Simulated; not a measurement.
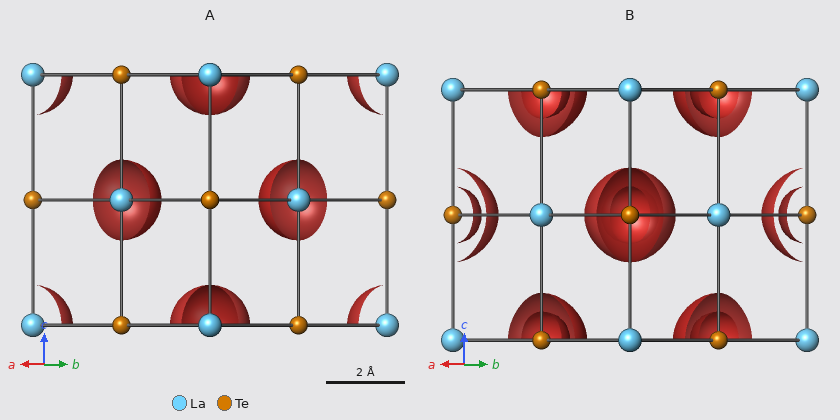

LaTe: densities of the states in two energy windows, as isosurfaces (each at a level of its own) in the conventional cell.

Space group Fm-3m. Spin-orbit coupling, left out here, splits and shifts the levels of such heavy elements, by tenths of an eV up to several eV.

Level of theory: DFT PBE, scalar-relativistic, plane waves, PAW.

In a PAW calculation such maps are meaningful between the atoms, not at the nuclei.

Q: The windows, about the Fermi level, are −17.6 to −17.1 eV and −5.3 to −2.3 eV. Which panel shows which?

A: Panel A: −17.6 to −17.1 eV, a separate group of bands (semicore or deep states), mainly La 5p (95 %).
Panel B: −5.3 to −2.3 eV, a separate group of bands, mainly Te 5p (70 %) and La 5d (20 %).
The characters are Löwdin shares on a minimal set of atomic orbitals.

Cost: of two timed runs behind this (inputs of 2 atoms), the shorter needed 6 s of wall time and the longer 16 s, on one thread of Arm Neoverse N1. The hosts were shared with other jobs. The program was a development build.
